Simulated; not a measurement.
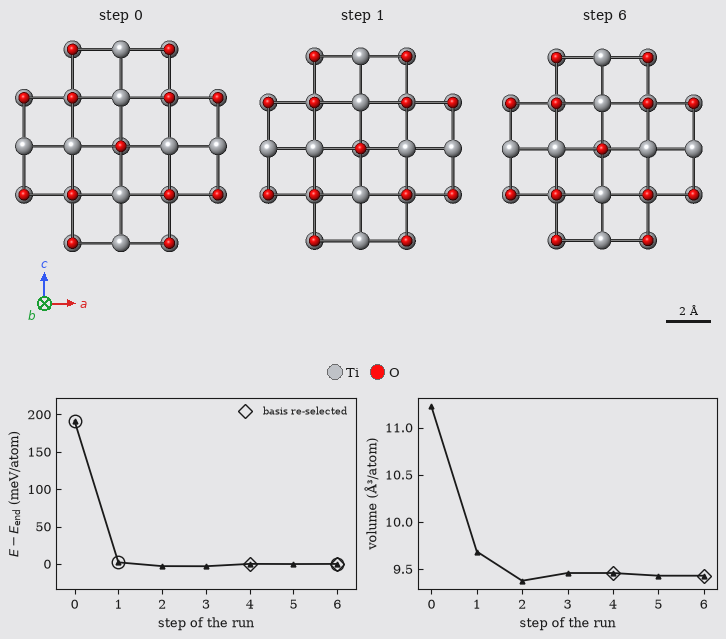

Frames of a relaxation of crystalline TiO (a generated structure, set up in Fm-3m) (coarse preliminary run), marked on the history of the run. Style: ball-and-stick. Shown: the conventional cell (4 times the calculation's cell), along the b axis. Lengths and directions refer to the drawn axes.

Case: S → O, Zr → Ti on all its sites, cell and atoms relaxed.

These are results of an electronic-structure code, DFT PBEsol, scalar-relativistic, plane waves, PAW, not measurements. Set-up: plane-wave cutoff 420 eV; k-point mesh 8 × 8 × 8; occupations gaussian; smearing width 0.1 eV; collinear spin; cell and atoms relaxed; force threshold 0.05 eV/Å; at most 60 steps.

Describe the path.

Over 4 accepted moves (6 points after the start) the energy falls by 191 meV per atom. All forces vanish by symmetry, so only the cell relaxes. The pressure goes from −29.01 to −0.01 GPa. The SCF was repeated twice at an unchanged geometry on a basis and grid sized afresh for the cell, which shifted the energy by 3.1 meV per atom at most. The atoms keep their places relative to the cell (all moves are under 0.005 Å). Cell: a = b = c 4.478 → 4.225 Å (−5.6 %). Volume −16.0 %. Near-neighbour distances that change, for instance: Ti–Ti 3.166 → 2.988 Å, O–Ti 2.239 → 2.113 Å. The space group stays Fm-3m (No. 225). The program noted that the starting moments weren't kept. Energy changes below include the shifts from bases selected anew. From step 0 to 1: volume −13.7 %, energy −189 meV per atom. From step 1 to 6: volume −2.6 %, energy −2.1 meV per atom.

| step | E − E(0), meV/atom | pressure, GPa | volume, Å³/atom | note |
| --- | --- | --- | --- | --- |
| 0 | 0.00 | -29.01 | 11.224 |  |
| 1 | -189.15 | -5.65 | 9.686 |  |
| 2 | -194.21 | 2.10 | 9.376 |  |
| 3 | -194.35 | -0.08 | 9.458 |  |
| 4 | -191.22 | -0.75 | 9.458 | same geometry, new basis |
| 5 | -191.40 | 0.00 | 9.430 |  |
| 6 | -191.26 | -0.01 | 9.430 | same geometry, new basis |

The PBEsol cell relaxation behind this (2 atoms in its input) took 14 s (wall time) on one thread of Arm Neoverse V1, with a peak memory of 0.29 GiB. Command: `dft run input.yaml --threads 1 --pin off --max-ram 2560MiB --backend cpu --events-out ev --progress --plain --runs-dir out`. The host was shared with other jobs. The program was a development build.
